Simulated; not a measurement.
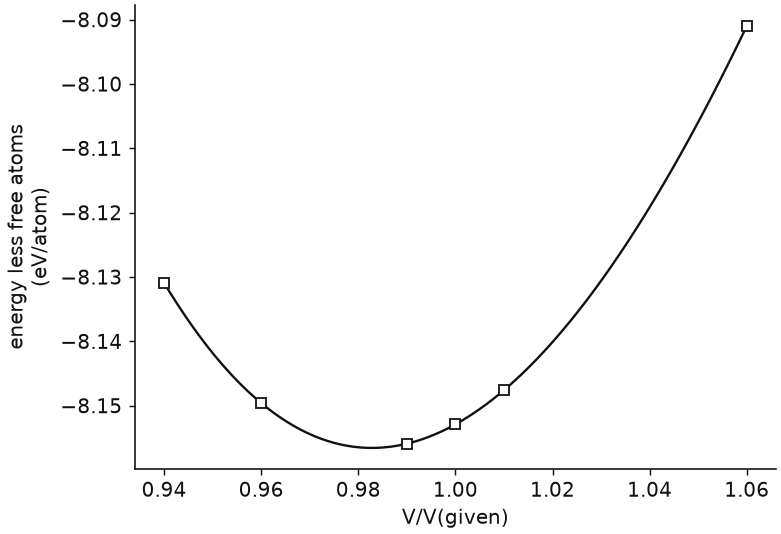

The picture above shows the energy less free atoms against V/V(given).

Method: periodic Kohn-Sham DFT of a crystal at fixed atoms, scaled to the stated factor times the given cell; pressure positive in compression, energy less spherical unpolarised free atoms. Level: PBEsol.

Question: For which of these solids was it computed?
A. ZnS, F-43m (No. 216), 19.8 Å³/atom
B. Rh, Fm-3m (No. 225), 13.8 Å³/atom
C. Be, P4_2/mnm (No. 136), 8.0 Å³/atom
D. TiPt, Pm-3m (No. 221), 16.3 Å³/atom

Answer: B, Rh: energy less free atoms from −8.1559 eV/atom to −8.0910 eV/atom, V0 13.51 Å³/atom, B0 293 GPa. The others give: TiPt, energy less free atoms from −7.8825 eV/atom to −7.7812 eV/atom; ZnS, energy less free atoms from −3.7878 eV/atom to −3.7611 eV/atom, V0 19.21 Å³/atom, B0 78.6 GPa; Be, energy less free atoms from −3.9267 eV/atom to −3.9131 eV/atom.

For Be, limits of the calculation: the atomic fractions, and in a volume scan the shape, are frozen while scaling, which makes layered, chain and framework solids too stiff.

For TiPt, limits of the calculation: no spin-orbit coupling on heavy atoms; the volumes run don't bracket the minimum of the energy, so any equilibrium value is extrapolated.

Run times: 21 timed runs behind this needed 6.2 to 24 s of wall time each (median 14 s), on one thread of Arm Neoverse V1 or Arm Neoverse V2. Launch command of the longest: `dft run input.yaml --threads 1 --pin off --max-ram 3072MiB --backend cpu --events-out ev --progress --plain --runs-dir out`. The hosts were shared, so the times are rough. The program was a development build.
